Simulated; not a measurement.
**BaBr2: geometry relaxation (part 2 of 2)**

The same run, continued: BaBr2 (12 atoms in the cell); DFT with PBE, PAW plane waves, no spin polarisation; cutoff 420 eV, 3×5×3 k-mesh, Fermi–Dirac smearing of 0.0698 eV. The structure derives from an entry of the Crystallography Open Database.

Geometry of the input (Å; fractional positions):
```
8.2402  0.0000  0.0000
0.0000  4.9387  0.0000
0.0000  0.0000  9.8839
Ba 0.2491  0.2500  0.1179
Ba 0.2509  0.7500  0.6179
Ba 0.7491  0.2500  0.3821
Ba 0.7509  0.7500  0.8821
Br 0.1431  0.2500  0.4299
Br 0.3569  0.7500  0.9299
Br 0.6431  0.2500  0.0701
Br 0.8569  0.7500  0.5701
Br 0.0287  0.2500  0.8293
Br 0.4713  0.7500  0.3293
Br 0.5287  0.2500  0.6707
Br 0.9713  0.7500  0.1707
```

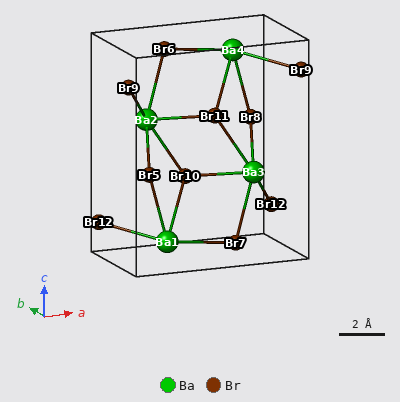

The geometry at step 4 of the log (ball-and-stick view of the cell of the calculation, seen slightly off an axis; atoms are numbered from 1 in the order of the input).

```
basis re-selected at this cell: Δ(F+E_penalty+E_count) = -8.314e-4 eV, ΔP = -0.002 GPa vs the last step (what re-selecting the basis moved, of the pressure what is left beyond the Pulay correction that the steps carried, after the strain that the cell walked since its last selection, with what the two solves' SCF thresholds leave and, on support functions, any second-order correction that the steps lacked; it is no measure of the basis error at this ecutwfc). This SCF's stress stands 1.75e-2 GPa from its target on what of the cell is left free (relax.cell.stress_tol is 5.00e-2 GPa) and its largest allowed force component is 2.22e-3 eV/Å (relax.f_tol is 1.00e-2 eV/Å): within both
SCF converged after 5 iterations
Free energy (F): -46090.556574 eV
Harris-Foulkes:  -46090.556574 eV  (|F-HF|=7.28e-12)
Internal energy: -46090.556574 eV  (E = F + TS)
E sigma→0 (E₀):  -46090.556574 eV
Fermi energy:    5.973683 eV
--- Per-component energies (eV) ---
  E_band       = -371.246491
  E_kinetic    = 1741.838609
  E_local      = -2883.155968  (includes V_loc(G=0)·N_el)
  E_nonlocal   = 788.958887
  E_hartree    = 796.721655
  E_xc         = -2793.293844
  E_vxc        = -1377.111687  (∫ρ·V_xc dr)
  E_paw        = -38875.569388  (= ΣΔE_a)
  E_vpaw       = -235.219685  (= ΣTr[D̂ρ^β])
  E_aug_tail   = -0.000009  (compensation charges beyond the density's cutoff)
  E_ewald      = -4866.056516
  E_smearing   = -0.000000  (= −TS)
  E_closure    = 0.000000  (closes the sum)
  Σ components = -46090.556574   (vs F -46090.556574, Δ=0.00e0)
--- Forces (eV/Å), atoms counted from 1 ---
  atom   1  Ba     0.00018835     0.00000000    -0.00221541
  atom   2  Ba    -0.00018835     0.00000000    -0.00221541
  atom   3  Ba     0.00018835     0.00000000     0.00221541
  atom   4  Ba    -0.00018835     0.00000000     0.00221541
  atom   5  Br    -0.00070033     0.00000000    -0.00161954
  atom   6  Br     0.00070033     0.00000000    -0.00161954
  atom   7  Br    -0.00070033     0.00000000     0.00161954
  atom   8  Br     0.00070033    -0.00000000     0.00161954
  atom   9  Br     0.00021213    -0.00000000     0.00125719
  atom  10  Br    -0.00021213     0.00000000     0.00125719
  atom  11  Br     0.00021213    -0.00000000    -0.00125719
  atom  12  Br    -0.00021213    -0.00000000    -0.00125719
  max |Σ_I F_I| component: 1.95e-18 eV/Å
--- Stress (GPa, compression-positive) ---
        0.001132       0.000000       0.000000
        0.000000      -0.017539       0.000000
        0.000000       0.000000      -0.007273
  P = ⅓ Tr σ = -0.0079 GPa (-0.079 kbar)
--- Band table (eV; the first three rows and the last of 12) ---
  k-point 0: bands = ["-22.1984", "-22.1920", "-22.1914", "-22.1902", "-9.5801", "-9.3913", "-9.3832", "-9.1471", "-9.1193", "-9.0413", "-8.9385", "-8.8812", "-7.4099", "-7.3954", "-7.3657", "-7.3655", "-7.3558", "-7.3549", "-7.3504", "-7.3155", "-7.2028", "-7.1881", "-7.0549", "-6.9470", "1.7660", "1.8304", "1.8531", "1.8942", "2.1559", "2.1606", "2.2533", "2.2866", "2.3182", "2.3443", "2.4625", "2.6029", "2.6730", "2.8773", "2.8868", "2.9517", "2.9836", "3.0836", "3.1652", "3.3765", "3.4094", "3.6326", "3.6452", "3.6647", "8.0837", "8.2173", "8.5271", "8.5400", "8.9745", "9.1106", "9.1211", "9.5631", "9.6135", "9.6259", "9.7078", "9.7283"]
  k-point 1: bands = ["-22.1972", "-22.1944", "-22.1902", "-22.1901", "-9.5432", "-9.4502", "-9.3211", "-9.1967", "-9.1235", "-9.0600", "-8.9182", "-8.8866", "-7.3891", "-7.3750", "-7.3566", "-7.3544", "-7.3538", "-7.3531", "-7.3219", "-7.2890", "-7.2382", "-7.1311", "-7.1227", "-7.0064", "1.6735", "1.7249", "1.9113", "1.9218", "2.1803", "2.2037", "2.2282", "2.3128", "2.3816", "2.4745", "2.5880", "2.6236", "2.6703", "2.7754", "2.8159", "2.9884", "3.0127", "3.0764", "3.2670", "3.3282", "3.3619", "3.5112", "3.5610", "3.6077", "8.3173", "8.5283", "8.5959", "8.6049", "8.9182", "8.9482", "9.0289", "9.2512", "9.2901", "9.5889", "9.8814", "9.9416"]
  k-point 2: bands = ["-22.1964", "-22.1907", "-22.1905", "-22.1891", "-9.5469", "-9.4058", "-9.3447", "-9.1910", "-9.1182", "-9.0363", "-8.9917", "-8.9310", "-7.4169", "-7.4150", "-7.3963", "-7.3603", "-7.3579", "-7.2983", "-7.2886", "-7.2512", "-7.2216", "-7.2150", "-7.1066", "-6.9760", "1.6230", "1.8144", "1.8266", "1.8815", "1.9741", "2.1964", "2.2086", "2.3819", "2.4016", "2.4751", "2.4948", "2.5569", "2.6879", "2.8575", "2.9982", "3.0589", "3.1198", "3.2388", "3.2714", "3.2879", "3.3425", "3.3726", "3.4795", "3.5453", "8.2972", "8.6645", "8.6821", "8.8355", "9.0311", "9.3811", "9.4508", "9.4841", "9.6577", "9.6705", "9.7531", "9.7627"]
  k-point 11: bands = ["-22.1908", "-22.1901", "-22.1886", "-22.1885", "-9.4501", "-9.4349", "-9.3761", "-9.3695", "-9.0301", "-9.0019", "-8.9971", "-8.9783", "-7.4296", "-7.4184", "-7.3983", "-7.3842", "-7.3686", "-7.3533", "-7.3382", "-7.3109", "-7.1293", "-7.1053", "-7.0716", "-7.0473", "1.5907", "1.6566", "1.7197", "1.7810", "1.9823", "2.0600", "2.1138", "2.2419", "2.3337", "2.4016", "2.7166", "2.7328", "2.8562", "3.0205", "3.0358", "3.0652", "3.0891", "3.1666", "3.2064", "3.2575", "3.4316", "3.4602", "3.5078", "3.5581", "8.9022", "9.0115", "9.1084", "9.2444", "9.3458", "9.4566", "9.5770", "9.6555", "9.7185", "9.9083", "10.0212", "10.0647"]
--- Relaxed structure (5 steps of the walk, 5 accepted, 1 SCFs on fresh bases) ---
  F+E_penalty+E_count = -46090.55657419 eV   max|allowed force component| = 2.215e-3 eV/Å   (the final SCF, on the basis selected at the relaxed cell)
  cell:  # Å, volume = 425.6937 Å³
    - [8.361368866197713, 0.0, 0.0]
    - [0.0, 5.0653670835809095, 0.0]
    - [0.0, 0.0, 10.050992435621449]
  atoms:
    - { symbol: Ba, position: [0.24522382379839763, 0.25, 0.11050820754103712] }
    - { symbol: Ba, position: [0.2547761762016023, 0.7500000000000001, 0.6105082075410371] }
    - { symbol: Ba, position: [0.7452238237983977, 0.25, 0.389491792458963] }
    - { symbol: Ba, position: [0.7547761762016022, 0.7500000000000001, 0.889491792458963] }
    - { symbol: Br, position: [0.14175676498895223, 0.25, 0.4250295996361207] }
    - { symbol: Br, position: [0.35824323501104777, 0.7500000000000001, 0.9250295996361207] }
    - { symbol: Br, position: [0.6417567649889521, 0.25, 0.07497040036387934] }
    - { symbol: Br, position: [0.8582432350110478, 0.7500000000000001, 0.5749704003638796] }
    - { symbol: Br, position: [0.020349853369340056, 0.25, 0.8352541481335212] }
    - { symbol: Br, position: [0.4796501466306599, 0.7500000000000001, 0.33525414813352084] }
    - { symbol: Br, position: [0.5203498533693399, 0.25, 0.6647458518664793] }
    - { symbol: Br, position: [0.9796501466306597, 0.7500000000000001, 0.16474585186647916] }
--- Löwdin populations: 12 sites ---
  site symbol       q [e]
     0     Ba      8.3879
     1     Ba      8.3879
     2     Ba      8.3879
     3     Ba      8.3879
     4     Br      7.6838
     5     Br      7.6838
     6     Br      7.6838
     7     Br      7.6838
     8     Br      7.6943
     9     Br      7.6943
    10     Br      7.6943
    11     Br      7.6943
  spilling = 0.009750 (of n_electrons = 96.000000)
--- Bader charges: 12 sites ---
  site symbol  charge [e]  shift [e]
     0     Ba      1.5439     0.0000
     1     Ba      1.5439     0.0000
     2     Ba      1.5439     0.0000
     3     Ba      1.5439     0.0000
     4     Br     -0.7616     0.0000
     5     Br     -0.7616     0.0000
     6     Br     -0.7616     0.0000
     7     Br     -0.7616     0.0000
     8     Br     -0.7823     0.0000
     9     Br     -0.7823     0.0000
    10     Br     -0.7823     0.0000
    11     Br     -0.7823     0.0000
  estimated error of the sums over rays = 3.0e-4 e
```

**Trajectory as extended XYZ (Å, eV, eV/Å), 6 frames, from step=1 to step=6**
```
12
Lattice="8.2402 0.0000 0.0000 0.0000 4.9387 0.0000 0.0000 0.0000 9.8839" Properties=species:S:1:pos:R:3:forces:R:3 step=1 energy=-46090.45878 pressure_GPa=1.38
Ba    2.0526    1.2347    1.1653   -0.0398   0.0000   0.0059
Ba    2.0675    3.7040    6.1073    0.0398   0.0000   0.0059
Ba    6.1727    1.2347    3.7766   -0.0398   0.0000  -0.0059
Ba    6.1876    3.7040    8.7186    0.0398   0.0000  -0.0059
Br    1.1792    1.2347    4.2491    0.0130   0.0000  -0.0013
Br    2.9409    3.7040    9.1911   -0.0130   0.0000  -0.0013
Br    5.2993    1.2347    0.6929    0.0130   0.0000   0.0013
Br    7.0610    3.7040    5.6348   -0.0130   0.0000   0.0013
Br    0.2365    1.2347    8.1967   -0.0124   0.0000   0.0275
Br    3.8836    3.7040    3.2548    0.0124   0.0000   0.0275
Br    4.3566    1.2347    6.6291   -0.0124   0.0000  -0.0275
Br    8.0037    3.7040    1.6872    0.0124   0.0000  -0.0275
12
Lattice="8.3503 0.0000 0.0000 0.0000 5.0029 0.0000 0.0000 0.0000 10.0234" Properties=species:S:1:pos:R:3:forces:R:3 step=2 energy=-46090.53666 pressure_GPa=0.16
Ba    2.0728    1.2507    1.1857   -0.0147   0.0000  -0.0408
Ba    2.1023    3.7522    6.1974    0.0147   0.0000  -0.0408
Ba    6.2480    1.2507    3.8260   -0.0147   0.0000   0.0408
Ba    6.2775    3.7522    8.8377    0.0147   0.0000   0.0408
Br    1.1943    1.2507    4.3105    0.0030   0.0000   0.0005
Br    2.9809    3.7522    9.3222   -0.0030   0.0000   0.0005
Br    5.3694    1.2507    0.7012    0.0030   0.0000  -0.0005
Br    7.1561    3.7522    5.7129   -0.0030   0.0000  -0.0005
Br    0.2396    1.2507    8.3218   -0.0321   0.0000   0.0490
Br    3.9355    3.7522    3.3101    0.0321   0.0000   0.0490
Br    4.4148    1.2507    6.7133   -0.0321   0.0000  -0.0490
Br    8.1107    3.7522    1.7016    0.0321   0.0000  -0.0490
12
Lattice="8.3839 0.0000 0.0000 0.0000 5.0148 0.0000 0.0000 0.0000 10.0383" Properties=species:S:1:pos:R:3:forces:R:3 step=3 energy=-46090.54448 pressure_GPa=0.00
Ba    2.0869    1.2537    1.1734   -0.0309   0.0000  -0.0252
Ba    2.1050    3.7611    6.1926    0.0309   0.0000  -0.0252
Ba    6.2789    1.2537    3.8457   -0.0309   0.0000   0.0252
Ba    6.2969    3.7611    8.8649    0.0309   0.0000   0.0252
Br    1.1998    1.2537    4.3085   -0.0080   0.0000  -0.0084
Br    2.9921    3.7611    9.3277    0.0080   0.0000  -0.0084
Br    5.3918    1.2537    0.7106   -0.0080   0.0000   0.0084
Br    7.1840    3.7611    5.7298    0.0080   0.0000   0.0084
Br    0.2235    1.2537    8.3524   -0.0244   0.0000   0.0308
Br    3.9685    3.7611    3.3332    0.0244   0.0000   0.0308
Br    4.4154    1.2537    6.7051   -0.0244   0.0000  -0.0308
Br    8.1604    3.7611    1.6859    0.0244   0.0000  -0.0308
12
Lattice="8.3781 0.0000 0.0000 0.0000 5.0448 0.0000 0.0000 0.0000 10.0462" Properties=species:S:1:pos:R:3:forces:R:3 step=4 energy=-46090.55513 pressure_GPa=0.03
Ba    2.0525    1.2612    1.1189    0.0113   0.0000  -0.0023
Ba    2.1365    3.7836    6.1420   -0.0113   0.0000  -0.0023
Ba    6.2416    1.2612    3.9042    0.0113   0.0000   0.0023
Ba    6.3256    3.7836    8.9273   -0.0113   0.0000   0.0023
Br    1.1865    1.2612    4.2760   -0.0014   0.0000  -0.0036
Br    3.0025    3.7836    9.2991    0.0014   0.0000  -0.0036
Br    5.3756    1.2612    0.7471   -0.0014   0.0000   0.0036
Br    7.1916    3.7836    5.7702    0.0014   0.0000   0.0036
Br    0.1791    1.2612    8.3859   -0.0003   0.0000   0.0069
Br    4.0100    3.7836    3.3628    0.0003   0.0000   0.0069
Br    4.3681    1.2612    6.6834   -0.0003   0.0000  -0.0069
Br    8.1990    3.7836    1.6603    0.0003   0.0000  -0.0069
12
Lattice="8.3614 0.0000 0.0000 0.0000 5.0654 0.0000 0.0000 0.0000 10.0510" Properties=species:S:1:pos:R:3:forces:R:3 step=5 energy=-46090.55574 pressure_GPa=-0.01
Ba    2.0504    1.2663    1.1107    0.0002   0.0000  -0.0022
Ba    2.1303    3.7990    6.1362   -0.0002   0.0000  -0.0022
Ba    6.2311    1.2663    3.9148    0.0002   0.0000   0.0022
Ba    6.3110    3.7990    8.9403   -0.0002   0.0000   0.0022
Br    1.1853    1.2663    4.2720   -0.0007   0.0000  -0.0016
Br    2.9954    3.7990    9.2975    0.0007   0.0000  -0.0016
Br    5.3660    1.2663    0.7535   -0.0007   0.0000   0.0016
Br    7.1761    3.7990    5.7790    0.0007   0.0000   0.0016
Br    0.1702    1.2663    8.3951    0.0002   0.0000   0.0013
Br    4.0105    3.7990    3.3696   -0.0002   0.0000   0.0013
Br    4.3508    1.2663    6.6814    0.0002   0.0000  -0.0013
Br    8.1912    3.7990    1.6559   -0.0002   0.0000  -0.0013
12
Lattice="8.3614 0.0000 0.0000 0.0000 5.0654 0.0000 0.0000 0.0000 10.0510" Properties=species:S:1:pos:R:3:forces:R:3 step=6 energy=-46090.55657 pressure_GPa=-0.01
Ba    2.0504    1.2663    1.1107    0.0002   0.0000  -0.0022
Ba    2.1303    3.7990    6.1362   -0.0002   0.0000  -0.0022
Ba    6.2311    1.2663    3.9148    0.0002   0.0000   0.0022
Ba    6.3110    3.7990    8.9403   -0.0002   0.0000   0.0022
Br    1.1853    1.2663    4.2720   -0.0007   0.0000  -0.0016
Br    2.9954    3.7990    9.2975    0.0007   0.0000  -0.0016
Br    5.3660    1.2663    0.7535   -0.0007   0.0000   0.0016
Br    7.1761    3.7990    5.7790    0.0007   0.0000   0.0016
Br    0.1702    1.2663    8.3951    0.0002   0.0000   0.0013
Br    4.0105    3.7990    3.3696   -0.0002   0.0000   0.0013
Br    4.3508    1.2663    6.6814    0.0002   0.0000  -0.0013
Br    8.1912    3.7990    1.6559   -0.0002   0.0000  -0.0013
```

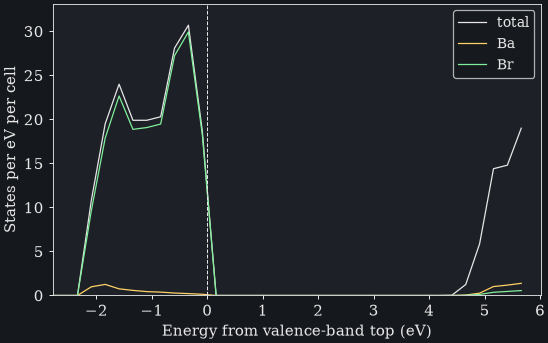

Density of states (projected on Löwdin-orthogonalised atomic shells), with energies from the valence-band top. There is a gap of 4.42 eV on the k-point mesh.

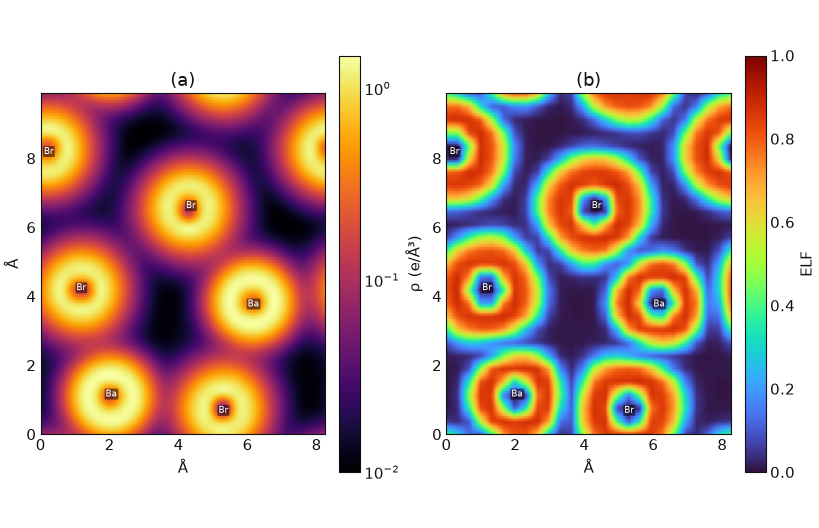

(a) valence pseudo-density; (b) electron localisation function on the plane of lattice vectors 1 and 3 of the input at fractional height 0.250 along vector 2, interpolated from points about 0.3 Å apart. The plane passes within 0.2 Å of Ba and Br sites. The density in this plane falls to 0.01 e/Å³ at its lowest. The fields are smooth PAW fields, not the true ones close to the nuclei.

The run behind this (12 atoms in its input) took 2 min (wall time) on 2 threads (processor not recorded). Launch command: `dft run input.yaml --threads 2 --pin off --max-ram 3584MiB --backend cpu --events-out ev --progress --plain --runs-dir out`. The program was a development build.
